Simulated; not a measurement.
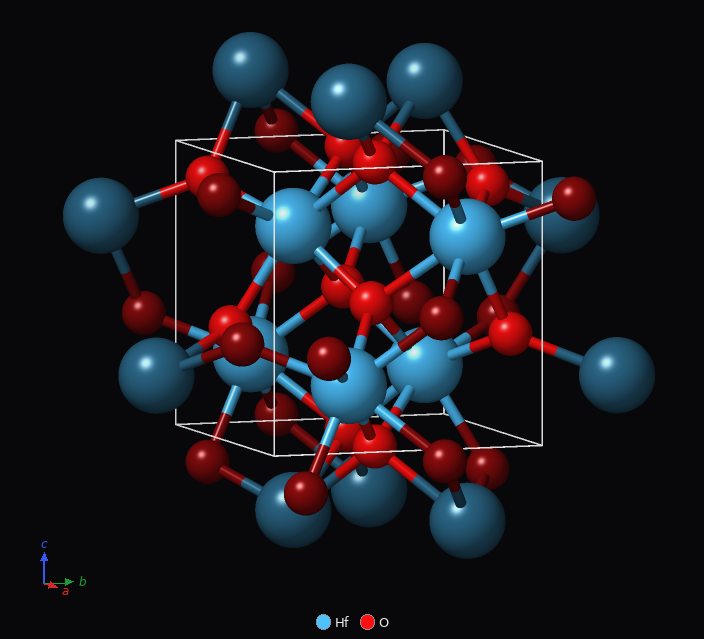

This ball-and-stick model is shown slightly off an axis. One conventional unit cell is outlined, and atoms on its boundary appear in each equivalent place. Atoms of adjacent cells appear where they bond to atoms in the box, in fainter colours.

Lattice: a = 5.25 Å, b = 5.03 Å, c = 5.06 Å, α = 90.00°, β = 90.00°, γ = 90.00°.

### What composition does the cell have?

HfO₂. The cell holds 4 Hf, 8 O, counting shared atoms by their share.

### Give the space group.

Pca2_1 (No. 29), with Hf on 4a, O on 4a and O on 4a.

### What is Hf bonded to?

Seven O at about 2.0 to 2.2 Å. Not all metal-metal contacts are counted.

The cell started as a structure listed in the Materials Project. Earlier steps of the study may have refined or changed the cell and positions. An electronic-structure calculation with the program was run on it.

At this level of theory the cell isn't at rest (compressed, at 6 GPa), so its distances can differ from those at equilibrium, the more so the softer the solid.

Timing: the PBE band structure behind this (12 atoms in its input) needed 24 s of wall time on 4 threads of Intel Xeon 6975P-C (Granite Rapids), with a peak memory of 1.3 GiB. The host was shared, and the program was a development build.
